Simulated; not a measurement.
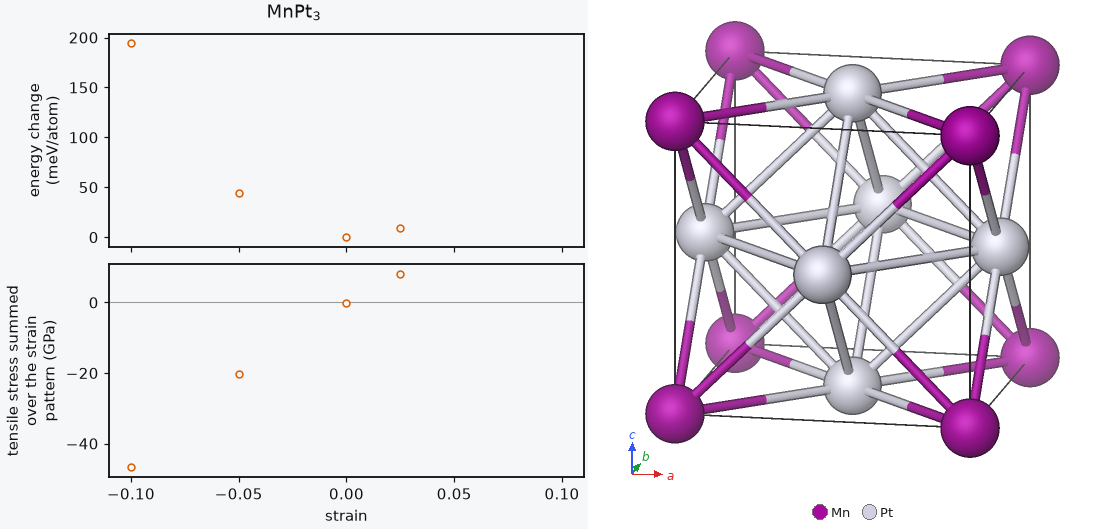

The picture above shows the energy change and tensile stress summed over the strain pattern against strain for MnPt₃, space group Pm-3m (No. 221). The cell is drawn beside the plot.

The given structure:
```
CELL_PARAMETERS angstrom
3.87307 0.00000 0.00000
0.00000 3.87307 0.00000
0.00000 0.00000 3.87307
ATOMIC_POSITIONS crystal
Mn 0.00000 0.00000 0.00000
Pt 0.00000 0.50000 0.50000
Pt 0.50000 0.00000 0.50000
Pt 0.50000 0.50000 0.00000
```

Calculation: homogeneous strain of a crystal along one Voigt pattern with engineering shear, fractional coordinates fixed, by plane-wave density functional theory with PAW datasets, free energies less that of the undisturbed cell; scalar-relativistic. Level: PBEsol, collinear spin.

| setting | value |
| --- | --- |
| wave cutoff | 420 eV |
| k mesh | 12×12×12 |
| occupations | Gaussian |
| smearing width | 0.15 eV |
| k shift | (0, 0, 0) (mesh steps) |
| start | relaxed |
| strain pattern | (0, 0, 1, 0, 0, 0) (xx yy zz yz xz xy with engineering shear) |

The points at strain 0.075 and 0.100 are left out of the plot. What values does the calculation give there?

| strain | energy change (meV/atom) | tensile stress summed over the strain pattern (GPa) |
| --- | --- | --- |
| 0.075 | 77 | 20.8 |
| 0.100 | 129 | 25.3 |

Caveats: state may not be the lowest.

Timing: 6 of the runs behind this (PBEsol single point; inputs of 4 atoms) needed 39 to 80 s of wall time each (median 76 s), on one thread of Intel Xeon Platinum 8375C (Ice Lake). Launch command: `dft run input.yaml --threads 1 --pin off --max-ram 2560MiB --backend cpu --events-out ev --progress --plain --runs-dir out`. The hosts were shared with other jobs. The program was a development build.
